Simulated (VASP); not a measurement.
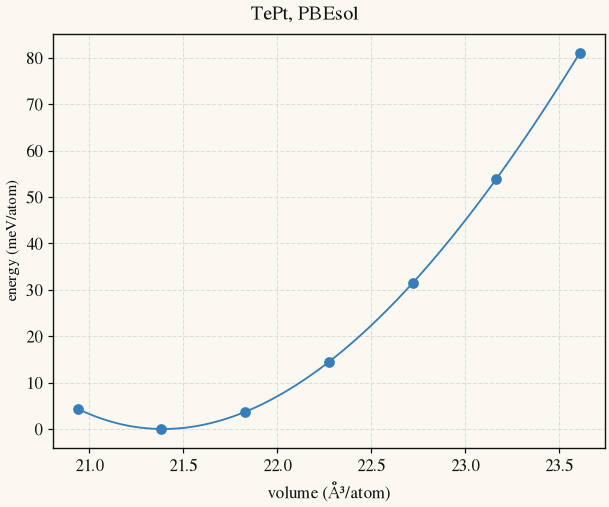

The picture above shows the energy against volume for TePt, space group P6_3/mmc (No. 194).

Starting cell:
```
Pt Te
1.0
     4.26288    0.00000    0.00000
    -2.13144    3.69176    0.00000
     0.00000    0.00000    5.66177
Pt Te
2 2
Direct
  0.00000 0.00000 0.00000
  0.00000 0.00000 0.50000
  0.33333 0.66667 0.25000
  0.66667 0.33333 0.75000
```

Computed with VASP 6.6.1: plane-wave DFT, no spin polarisation; energies at scaled volumes of the given cell, shape and fractions fixed, counted from the fit's minimum, third-order Birch-Murnaghan fit. Level: PBEsol.

- k mesh: 7×7×5
- occupations: Fermi–Dirac
- smearing width: 0.05 eV
- potentials: VASP PAW PBE potentials, recommended
- wave cutoff: 520 eV

This calculation gives: equilibrium volume 21.39 Å³/atom and bulk modulus 138 GPa.

Now Te is replaced by Sn on all its sites, which gives SnPt in the same structure. What happens?

The equilibrium volume falls from 21.39 to 20.05 Å³/atom (−6.3 %) and the bulk modulus rises from 138 to 148 GPa (+7.2 %).

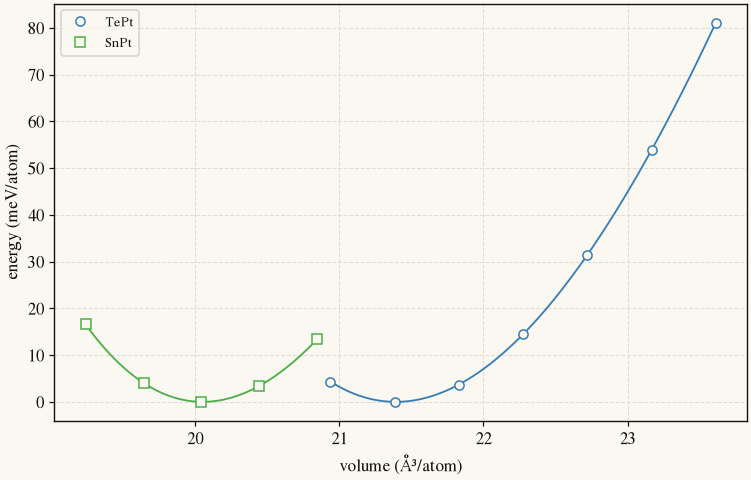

The two results together.

For both, limits of the calculation: spin-orbit coupling left out, heavy elements; the atomic fractions, and in a volume scan the shape, are frozen while scaling, which makes layered, chain and framework solids too stiff.

V0 and the bulk modulus come from third-order Birch–Murnaghan fits.

Wall-clock times with 4 atoms in the input: PBEsol single point, 42 s on one MPI rank; PBEsol equation of state (13 runs), 41 s to 5 min each on 1 to 2 MPI ranks. They ran on AMD EPYC 7R13 (Zen 3) or Intel Xeon Platinum 8488C (Sapphire Rapids). Launch command of the longest: `mpirun -np 1 vasp_std > vasp.out`. Each time covers all that its run computed. The hosts were shared, so the times are rough.
